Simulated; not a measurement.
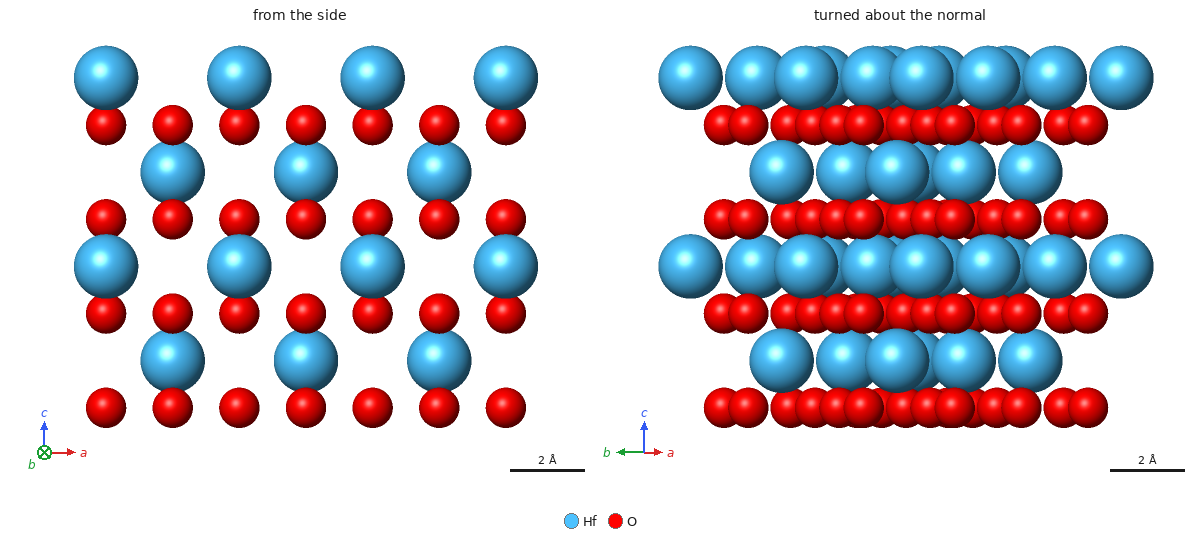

A spheres-only picture of a periodic slab, seen from the side and turned about the normal. The surface normal points up in side views; the vacuum is left out. 3×2 cells are drawn in the plane, with atoms at the edges repeated.

The cell holds 4 Hf, 8 O.

Question: What is exposed at the top and at the bottom?

Answer: The top face ends in Hf, the bottom face in O. The faces differ, so the slab can carry a dipole.

Question: How far does the slab extend along the normal?

Answer: About 9 Å from the lowest to the highest atom.

Question: What is the order of the atomic planes, starting from the top?

Answer: Eight planes: Hf / O / Hf / O / Hf / O / Hf / O.

The model was built from a structure as deposited in the Crystallography Open Database. The crystal was then opened or pressed together across a cut. It was the input of a calculation with the program.

At this level of theory the run's own cell isn't at rest (stretched, at -9 GPa and forces up to 3.2 eV/Å), so its distances can differ from those at equilibrium, the more so the softer the solid.

Run time: the r2SCAN single point behind this (12 atoms in its input) took 53 s of wall time on 2 threads of Intel Xeon Platinum 8488C (Sapphire Rapids), with a peak memory of 1 GiB. The host was shared, and the program was a development build.
